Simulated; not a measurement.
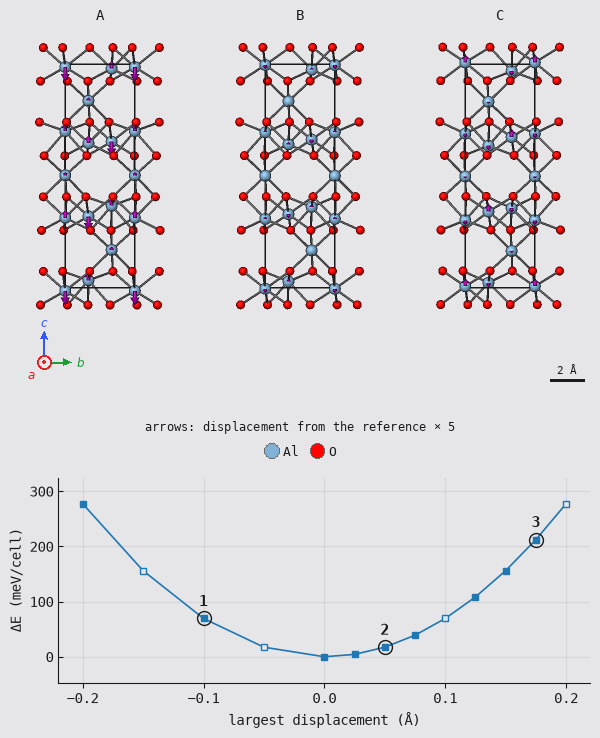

Energy scan for solid Al2O3 (R-3), in which a normal mode at the zone centre is frozen in with the cell fixed, the amplitude being the largest displacement of an atom. The frames are shuffled; the numbered points of the plot belong to them. Hollow markers are points alike by symmetry, not computed again. The picture is a ball-and-stick view of the conventional cell (3 times the calculation's cell), repeated 1 × 1 × 1 with one cell outlined, seen along the a axis. Purple arrows: displacements from the reference. Lengths and directions refer to the drawn axes.

Theory: DFT LDA, scalar-relativistic, plane waves, PAW. Settings: plane-wave cutoff 420 eV; k-point mesh 6 × 6 × 6; occupations gaussian; smearing width 0.05 eV; no spin polarisation. Energies (free energies at the smearing named) are counted from the relaxed crystal.

Which frame belongs to which numbered point?

Point 1 is frame C (the amplitude −0.10 Å, 69.4 meV/cell); 2 is frame B (the amplitude 0.05 Å, 17.4 meV/cell); 3 is frame A (the amplitude 0.175 Å, 212.5 meV/cell). The harmonic wavenumber of the mode is 284 cm⁻¹, a stable vibration. Of the computed points the lowest is at the amplitude 0.00 Å, 0.0 meV/cell. The well is symmetric. The distortion takes the space group from R-3 to R3.

Wall time of the runs, where recorded: LDA single point (9 runs, 10 atoms), 2.8 to 6.7 s each; LDA phonon run, 1.8 min. They ran on 2 threads of virtual AMD Turin (Zen 5). The times give a sense of scale, and aren't a controlled comparison. The hosts were shared with other jobs. The program was a development build.
